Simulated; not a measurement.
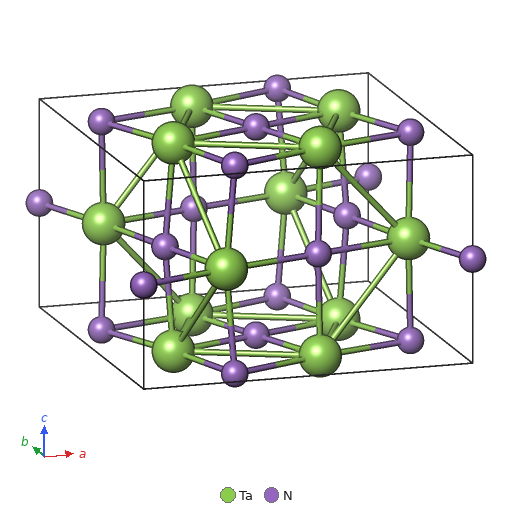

System: Ta₄N₅, space group I4/m (No. 87). The picture shows the conventional cell.

The given structure:
```xyz
9
Lattice="-3.4128 3.4128 2.1269 3.4128 -3.4128 2.1269 3.4128 3.4128 -2.1269" Properties=species:S:1:pos:R:3 pbc="T T T"
Ta    0.7158    1.9411    2.1269
Ta    1.9411   -0.7158    2.1269
Ta    1.4717    4.1286    0.0000
Ta    2.6970    1.4717    0.0000
N     0.0000    0.0000    2.1269
N    -1.3247    2.7860    2.1269
N     2.7860    1.3247    2.1269
N     0.6268    2.0881    0.0000
N     4.7375    0.6268    0.0000
```

How it was computed, with an electronic-structure code: third-order Birch-Murnaghan fit to density functional energies at scaled volumes of the given relaxed cell, shape and atoms relaxed at each volume (as far as symmetry leaves them free); energies count from the fitted minimum; plane waves with PAW datasets, Γ-centred k mesh. Level: PBEsol, no spin polarisation.

- wave cutoff: 420 eV
- k mesh: 10×10×10
- occupations: Gaussian
- smearing width: 0.1 eV

What does the calculation give for the energy above the minimum and pressure against volume? The volume takes the values 9.689, 10.019, 10.349, 10.680, 11.010, 11.340, 11.671, 12.111 Å³/atom.

A third-order Birch–Murnaghan fit gives V0 = 11.01 Å³/atom, B0 = 309 GPa and B′ = 4.2. The energy above the minimum is 190.8 meV/atom at volume 9.689 Å³/atom and 90.1 meV/atom at 12.111 Å³/atom; the lowest computed point is at volume 11.010 Å³/atom (−0.1 meV/atom). The pressure falls from 51.52 GPa at volume 9.689 Å³/atom to −24.07 GPa at 12.111 Å³/atom, and changes sign near 11.01 Å³/atom. The solid is metallic at every point.

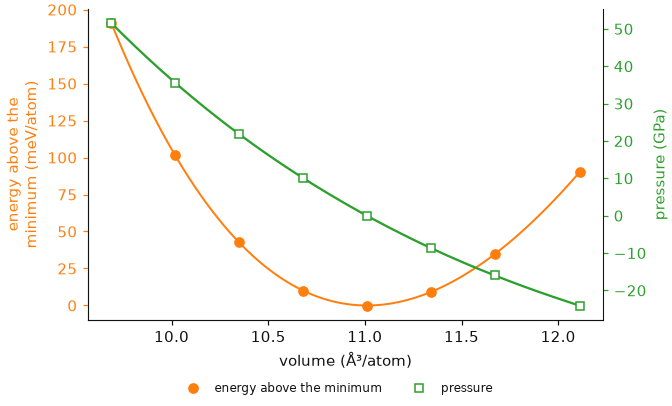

Keep in mind: no spin polarisation, a magnetic state may lie lower.

Wall time of the runs with 9 atoms in the input, where recorded: PBEsol cell relaxation, 69 s on 4 threads; PBEsol fixed-volume relaxation (7 runs), 83 s to 1.8 min each on 2 threads. They ran on Arm Neoverse V2. Launch command of the longest: `dft run input.yaml --threads 2 --pin off --max-ram 5120MiB --backend cpu --events-out ev --progress --plain --runs-dir out`. The times give a sense of scale, and aren't a controlled comparison. The hosts were shared, so the times are rough. The program was a development build.
